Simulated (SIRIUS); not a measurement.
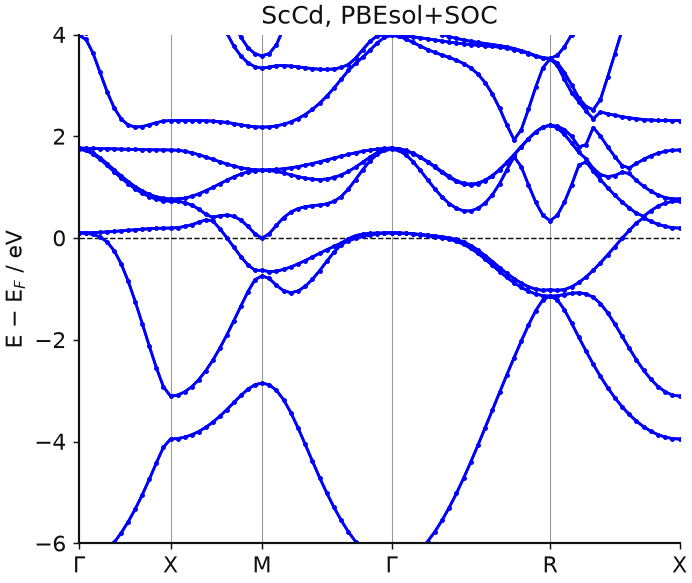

What does this figure show?

Band structure of CsCl-type ScCd, space group Pm-3m, 2 atoms in the cell, cell stretched (cubic a = 3.799 Å). Method: PBEsol, all-electron FP-LAPW (Koelling-Harmon valence), non-collinear spin, ferromagnetic start that ends with little or no moment, spin-orbit coupling, 8×8×8 k mesh, Gaussian smearing of 0.05 eV (SIRIUS 7.12.0). Energies are counted from the Fermi level.

A metal: bands cross the Fermi level along this path. Bands cross the Fermi level on every line of the path.

Few first-variational states were used for spin-orbit coupling, so levels can be off by a tenth of an eV or more. The cell comes from a database of computed structures, and whether it is the stable form of this composition wasn't checked.

Run time: the PBEsol band structure with spin-orbit coupling behind this (2 atoms in its input) took 5 min of wall time on one thread of Arm Neoverse V2. The host was shared with other jobs, which can slow a run.
